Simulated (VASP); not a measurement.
**Geometry relaxation of Ag$_{2}$O (part 1 of 2)**

Ag$_{2}$O (6 atoms in the cell), computed with Kohn-Sham DFT of a periodic cell, PBEsol, VASP PAW PBE potentials, recommended, no spin polarisation (VASP 6.6.1).

The structure derives from an entry of the Crystallography Open Database.

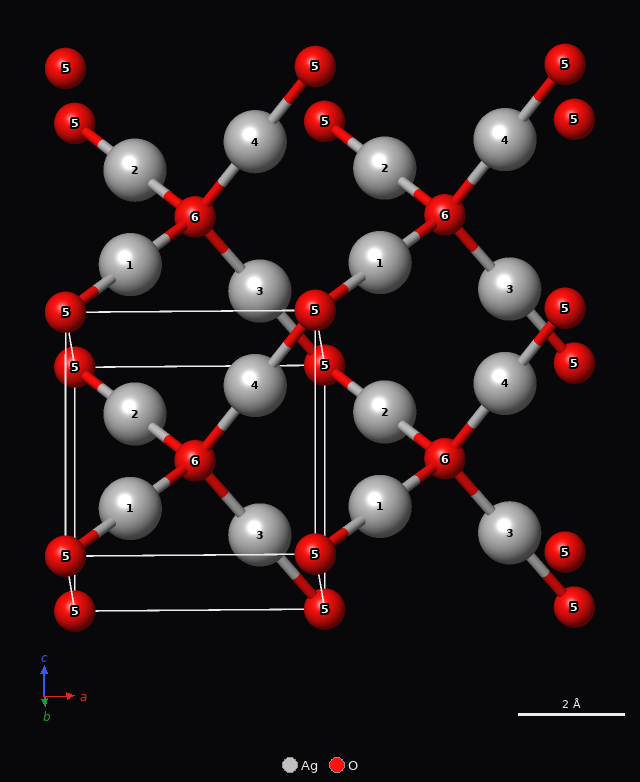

Fig. 1: The starting structure (ball-and-stick view of the cell of the calculation, repeated 2 × 1 × 2, seen at an oblique angle; atoms are numbered from 1 in the order of the input). An atom can appear more than once, as a periodic image. Near neighbours in the periodic cell (some may lie outside the picture): Ag has 2 O at 2.04 Å; O has 4 Ag at 2.04 Å.

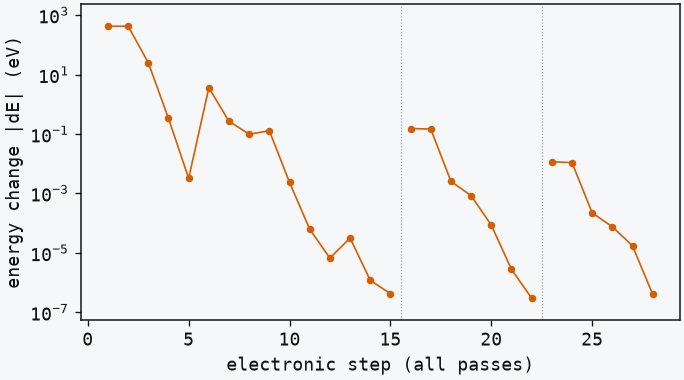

Fig. 2: Convergence of the self-consistent field: energy change |dE| against the electronic step. Each stretch between dotted lines is the SCF of one geometry step of a relaxation. The 3 ionic steps take 6 to 15 electronic steps each. The density is held fixed in the first few steps, and dE rises again when its update begins.

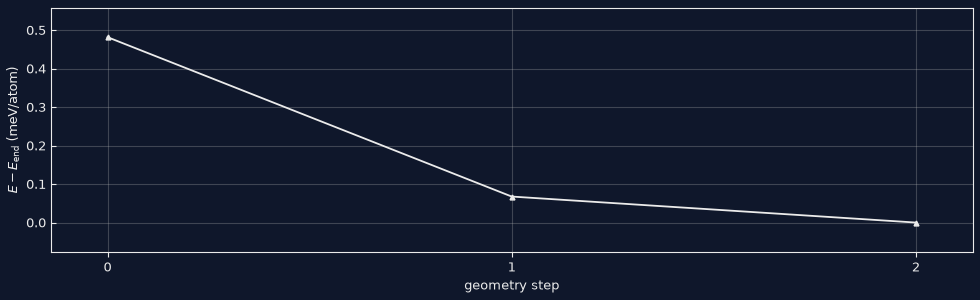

Fig. 3: Progress of the relaxation, step by step (steps are counted from 0). The atoms keep their places relative to the cell (all moves are under 0.005 Å). The energy falls by 0.5 meV per atom in 2 geometry steps. All forces vanish by symmetry, so only the cell relaxes.

The input and output of the run follow.

INCAR
```
SYSTEM = Ag2O
  PREC = Accurate
  ENCUT = 600
  EDIFF = 1E-6
  ISMEAR = 1
  SIGMA = 0.1
  LREAL = .False.
  LASPH = .True.
  NELM = 80
  ALGO = Normal
  ISIF = 3
  LWAVE = .False.
  LCHARG = .False.
  GGA = PS
  IBRION = 2
  NSW = 90
  EDIFFG = -0.01
  KPAR = 4
```

KPOINTS
```
regular mesh
0
Gamma
  8 8 8
  0 0 0
```

POSCAR
```
Ag2O
1.0
    4.7180000000      0.0000000000      0.0000000000
    0.0000000000      4.7180000000      0.0000000000
    0.0000000000      0.0000000000      4.7180000000
Ag O
4 2
Direct
    0.2500000000      0.2500000000      0.2500000000
    0.2500000000      0.7500000000      0.7500000000
    0.7500000000      0.7500000000      0.2500000000
    0.7500000000      0.2500000000      0.7500000000
    0.0000000000      0.0000000000      0.0000000000
    0.5000000000      0.5000000000      0.5000000000
```

Run as:
```bash
cat potpaw_PBE.64/Ag/POTCAR potpaw_PBE.64/O/POTCAR > POTCAR
mpirun -np 4 vasp_std > vasp.out
```

OSZICAR
```
N       E                     dE             d eps       ncg     rms          rms(c)
DAV:   1     0.421910757924E+03    0.42191E+03   -0.31439E+04  2310   0.184E+03
DAV:   2    -0.254620868473E+01   -0.42446E+03   -0.41182E+03  2573   0.388E+02
DAV:   3    -0.275212024467E+02   -0.24975E+02   -0.24713E+02  2619   0.915E+01
DAV:   4    -0.278535384819E+02   -0.33234E+00   -0.33181E+00  2538   0.114E+01
DAV:   5    -0.278567262767E+02   -0.31878E-02   -0.31859E-02  2640   0.108E+00    0.205E+01
DAV:   6    -0.242654398608E+02    0.35913E+01   -0.23092E+01  2843   0.372E+01    0.127E+01
DAV:   7    -0.240003162846E+02    0.26512E+00   -0.21326E+00  2457   0.123E+01    0.908E+00
DAV:   8    -0.240983346689E+02   -0.98018E-01   -0.15506E+00  2501   0.665E+00    0.403E+00
DAV:   9    -0.239708210525E+02    0.12751E+00   -0.38705E-01  2924   0.398E+00    0.950E-01
DAV:  10    -0.239684920770E+02    0.23290E-02   -0.47804E-02  2364   0.123E+00    0.142E-01
DAV:  11    -0.239685536112E+02   -0.61534E-04   -0.54286E-04  2659   0.145E-01    0.122E-01
DAV:  12    -0.239685602040E+02   -0.65928E-05   -0.85803E-05  2578   0.716E-02    0.540E-02
DAV:  13    -0.239685290363E+02    0.31168E-04   -0.12159E-04  3156   0.845E-02    0.952E-03
DAV:  14    -0.239685302085E+02   -0.11723E-05   -0.13874E-05  2305   0.235E-02    0.890E-03
DAV:  15    -0.239685297904E+02    0.41814E-06   -0.90049E-07  1227   0.600E-03
   1 F= -.23968530E+02 E0= -.23968672E+02  d E =-.239685E+02
       N       E                     dE             d eps       ncg     rms          rms(c)
DAV:   1    -0.241204787025E+02   -0.15195E+00   -0.24715E+00  2490   0.122E+01    0.266E+00
DAV:   2    -0.239744486313E+02    0.14603E+00   -0.64738E-01  2644   0.546E+00    0.102E+00
DAV:   3    -0.239719301473E+02    0.25185E-02   -0.75496E-03  2468   0.722E-01    0.668E-01
DAV:   4    -0.239710966080E+02    0.83354E-03   -0.15407E-03  2454   0.273E-01    0.192E-01
DAV:   5    -0.239710116490E+02    0.84959E-04   -0.17895E-04  2563   0.128E-01    0.110E-02
DAV:   6    -0.239710143897E+02   -0.27408E-05   -0.38534E-05  2600   0.351E-02    0.116E-02
DAV:   7    -0.239710146839E+02   -0.29414E-06   -0.70452E-06  2052   0.149E-02
   2 F= -.23971015E+02 E0= -.23971142E+02  d E =-.248489E-02
       N       E                     dE             d eps       ncg     rms          rms(c)
DAV:   1    -0.239825506211E+02   -0.11536E-01   -0.18479E-01  2466   0.337E+00    0.736E-01
DAV:   2    -0.239717304703E+02    0.10820E-01   -0.47537E-02  2637   0.147E+00    0.291E-01
DAV:   3    -0.239715114382E+02    0.21903E-03   -0.64746E-04  2622   0.219E-01    0.195E-01
DAV:   4    -0.239714367547E+02    0.74684E-04   -0.12620E-04  2432   0.803E-02    0.670E-02
DAV:   5    -0.239714197753E+02    0.16979E-04   -0.17055E-05  2546   0.408E-02    0.410E-03
DAV:   6    -0.239714201702E+02   -0.39491E-06   -0.48019E-06  2429   0.123E-02
   3 F= -.23971420E+02 E0= -.23971551E+02  d E =-.289038E-02
```

Parts of OUTCAR
```
SYSTEM = Ag2O
   PREC = Accurate
   ENCUT = 600
   EDIFF = 1E-6
   ISMEAR = 1
   LREAL = .False.
   LASPH = .True.
   NELM = 80
   ISIF = 3
   GGA = PS
   IBRION = 2
   NSW = 90
   EDIFFG = -0.01

 ion  position               nearest neighbor table
   1  0.250  0.250  0.250-   5 2.04   6 2.04   4 3.34   2 3.34   3 3.34   2 3.34   4 3.34   2 3.34
                             3 3.34   2 3.34   3 3.34   4 3.34   4 3.34   3 3.34
   2  0.250  0.750  0.750-   5 2.04   6 2.04   4 3.34   1 3.34   3 3.34   1 3.34   3 3.34   1 3.34
                             4 3.34   1 3.34   3 3.34   4 3.34   3 3.34   4 3.34
   3  0.750  0.750  0.250-   5 2.04   6 2.04   4 3.34   1 3.34   2 3.34   2 3.34   4 3.34   1 3.34
                             4 3.34   4 3.34   1 3.34   2 3.34   2 3.34   1 3.34
   4  0.750  0.250  0.750-   5 2.04   6 2.04   3 3.34   1 3.34   2 3.34   1 3.34   3 3.34   2 3.34
                             3 3.34   3 3.34   1 3.34   2 3.34   1 3.34   2 3.34
   5  0.000  0.000  0.000-   1 2.04   2 2.04   3 2.04   4 2.04
   6  0.500  0.500  0.500-   1 2.04   2 2.04   3 2.04   4 2.04

  LATTYP: Found a simple cubic cell.
 ALAT       =     4.7180000000

  Lattice vectors:

 A1 = (   4.7180000000,   0.0000000000,   0.0000000000)
 A2 = (   0.0000000000,   4.7180000000,   0.0000000000)
 A3 = (   0.0000000000,   0.0000000000,   4.7180000000)

Analysis of symmetry for initial positions (statically):
=====================================================================
 Subroutine PRICEL returns:
 Original cell was already a primitive cell.

 Routine SETGRP: Setting up the symmetry group for a
 simple cubic supercell.

 Subroutine GETGRP returns: Found 48 space group operations
 (whereof 24 operations were pure point group operations)
 out of a pool of 48 trial point group operations.

The static configuration has the point symmetry T_d .
 The point group associated with its full space group is O_h .

Analysis of symmetry for dynamics (positions and initial velocities):
=====================================================================
 Subroutine PRICEL returns:
 Original cell was already a primitive cell.

 Routine SETGRP: Setting up the symmetry group for a
 simple cubic supercell.

 Subroutine GETGRP returns: Found 48 space group operations
 (whereof 24 operations were pure point group operations)
 out of a pool of 48 trial point group operations.

The dynamic configuration has the point symmetry T_d .
 The point group associated with its full space group is O_h .

 Subroutine INISYM returns: Found 48 space group operations
 (whereof 24 operations are pure point group operations),
 and found     1 'primitive' translations

----------------------------------------------------------------------------------------

                                     Primitive cell

  volume of cell :     105.0204

  direct lattice vectors                    reciprocal lattice vectors
     4.718000000  0.000000000  0.000000000     0.211954218  0.000000000  0.000000000
     0.000000000  4.718000000  0.000000000     0.000000000  0.211954218  0.000000000
     0.000000000  0.000000000  4.718000000     0.000000000  0.000000000  0.211954218

  length of vectors
     4.718000000  4.718000000  4.718000000     0.211954218  0.211954218  0.211954218

  position of ions in fractional coordinates (direct lattice)
     0.250000000  0.250000000  0.250000000
     0.250000000  0.750000000  0.750000000
     0.750000000  0.750000000  0.250000000
     0.750000000  0.250000000  0.750000000
     0.000000000  0.000000000  0.000000000
     0.500000000  0.500000000  0.500000000

  ion indices of the primitive-cell ions
   primitive index   ion index
                 1           1
                 2           2
                 3           3
                 4           4
                 5           5
                 6           6

----------------------------------------------------------------------------------------

 KPOINTS: regular mesh

Automatic generation of k-mesh.
 Grid dimensions read from file:
 generate k-points for:    8    8    8

 Generating k-lattice:

  Cartesian coordinates                     Fractional coordinates (reciprocal lattice)
     0.026494277  0.000000000  0.000000000     0.125000000  0.000000000  0.000000000
     0.000000000  0.026494277  0.000000000     0.000000000  0.125000000  0.000000000
     0.000000000  0.000000000  0.026494277     0.000000000  0.000000000  0.125000000

  Length of vectors
     0.026494277  0.026494277  0.026494277

  Shift w.r.t. Gamma in fractional coordinates (k-lattice)
     0.000000000  0.000000000  0.000000000

 Subroutine IBZKPT returns following result:
 ===========================================

 Found     35 irreducible k-points:

 Following reciprocal coordinates:
            Coordinates               Weight
  0.000000  0.000000  0.000000      1.000000
  0.125000  0.000000  0.000000      6.000000
  0.250000  0.000000  0.000000      6.000000
  0.375000  0.000000  0.000000      6.000000
  0.500000  0.000000  0.000000      3.000000
  0.125000  0.125000  0.000000     12.000000
  0.250000  0.125000  0.000000     24.000000
  0.375000  0.125000  0.000000     24.000000
  0.500000  0.125000  0.000000     12.000000
  0.250000  0.250000  0.000000     12.000000
  0.375000  0.250000  0.000000     24.000000
  0.500000  0.250000  0.000000     12.000000
  0.375000  0.375000  0.000000     12.000000
  0.500000  0.375000  0.000000     12.000000
  0.500000  0.500000  0.000000      3.000000
  0.125000  0.125000  0.125000      8.000000
  0.250000  0.125000  0.125000     24.000000
  0.375000  0.125000  0.125000     24.000000
  0.500000  0.125000  0.125000     12.000000
  0.250000  0.250000  0.125000     24.000000
  0.375000  0.250000  0.125000     48.000000
  0.500000  0.250000  0.125000     24.000000
  0.375000  0.375000  0.125000     24.000000
  0.500000  0.375000  0.125000     24.000000
 [... further k-points ...]
   k-points           NKPTS =     35   k-points in BZ     NKDIM =     35   number of bands    NBANDS=     33
   number of dos      NEDOS =    301   number of ions     NIONS =      6
   total plane-waves  NPLWV =  64000
   dimension x,y,z NGX =    40 NGY =   40 NGZ =   40
   dimension x,y,z NGXF=    80 NGYF=   80 NGZF=   80
   ions per type =               4   2
   NGX,Y,Z   is equivalent  to a cutoff of  14.09, 14.09, 14.09 a.u.
   NGXF,Y,Z  is equivalent  to a cutoff of  28.19, 28.19, 28.19 a.u.
 SYSTEM =  Ag2O
   PREC   = accura    normal or accurate (medium, high low for compatibility)
   ISTART =      0    job   : 0-new  1-cont  2-samecut
   ICHARG =      2    charge: 1-file 2-atom 10-const
   ISPIN  =      1    spin polarized calculation?
   LNONCOLLINEAR =      F non collinear calculations
   LSORBIT =      F    spin-orbit coupling
   LASPH  =      T    aspherical Exc in radial PAW
   ENCUT  =  600.0 eV  44.10 Ry    6.64 a.u.   9.42  9.42  9.42*2*pi/ulx,y,z
   NELM   =     80;   NELMIN=  2; NELMDL= -5     # of ELM steps
   EDIFF  = 0.1E-05   stopping-criterion for ELM
   LREAL  =      F    real-space projection
   EDIFFG = -.1E-01   stopping-criterion for IOM
   NSW    =     90    number of steps for IOM
   IBRION =      2    ionic relax: 0-MD 1-quasi-New 2-CG
   NFREE  =      1    steps in history (QN), initial steepest desc. (CG)
   ISIF   =      3    stress and relaxation
   ISYM   =      2    0-nonsym 1-usesym 2-fastsym
   POTIM  = 0.5000    time-step for ionic-motion
   TEBEG  =    0.0;   TEEND  =   0.0 temperature during run
   PSTRESS=    0.0 pullay stress
   NELECT =      56.0000    total number of electrons
   NUPDOWN=      -1.0000    fix difference up-down
   EMIN   =  10.00;   EMAX   =-10.00  energy-range for DOS
   EFERMI =   0.00;   METHOD = LEGACY
   ISMEAR =     1;   SIGMA  =   0.10  broadening in eV -4-tet -1-fermi 0-gaus
   EFERMI_NEDOS =   21; number of points for ismear=-14 and -15
   IALGO  =     38    algorithm
   IMIX   =      4    mixing-type and parameters
     AMIX     =   0.40;   BMIX     =  1.00
     AMIX_MAG =   1.60;   BMIX_MAG =  1.00
  volume/ion in A,a.u.               =      17.50       118.12
  Fermi-wavevector in a.u.,A,eV,Ry     =   1.327536  2.508679 23.978245  1.762351
  Thomas-Fermi vector in A             =   2.456841
   LORBIT       =      0    0 simple, 1 ext, 2 COOP (PROOUT), +10 PAW based schemes
   GGA     = PS    functional components
   LHFCALC =     F    Hartree Fock is set to
   AEXX    =    0.0000 exact exchange contribution
   IVDW    =     0    specifies the selected vdW correction
   LEPSILON=     F    determine dielectric tensor
   LRPA    =     F    only Hartree local field effects (RPA)
 conjugate gradient relaxation of ions
 non-spin polarized calculation
 Methfessel and Paxton  Order N= 1 SIGMA  =   0.10
  energy-cutoff  :      600.00
  volume of cell :      105.02
 maximum number of plane-waves:      3544
 NGX is ok and might be reduce to    40
   NGX = 19   NGY = 19   NGZ = 19

--------------------------------------- Ionic step        1  -------------------------------------------

 number of electron      56.0000025 magnetization

 Free energy of the ion-electron system (eV)
  ---------------------------------------------------
  ext. energy  EPLUGINS =         0.00000000
  ---------------------------------------------------
  free energy    TOTEN  =       -23.96852979 eV

  energy without entropy =      -23.96895530  energy(sigma->0) =      -23.96867163

------------------------ aborting loop because EDIFF is reached ----------------------------------------

  FORCE on cell =-STRESS in cart. coord.  units (eV):
  Direction    XX          YY          ZZ          XY          YZ          ZX
  --------------------------------------------------------------------------------------
  -------------------------------------------------------------------------------------
  Total       -0.5733134     -0.5733134     -0.5733134     -0.0000000      0.0000000     -0.0000000
  in kB       -8.7463904     -8.7463904     -8.7463904     -0.0000000      0.0000000     -0.0000000
  external PRESSURE =      -8.7463904 kB  Pullay stress =       0.0000000 kB

 VOLUME and BASIS-vectors are now :
```

Cost: the PBEsol cell relaxation behind this (6 atoms in its input) needed 51 s of wall time on 4 MPI ranks of Intel Xeon 6975P-C (Granite Rapids). The host was shared, so the time is rough.
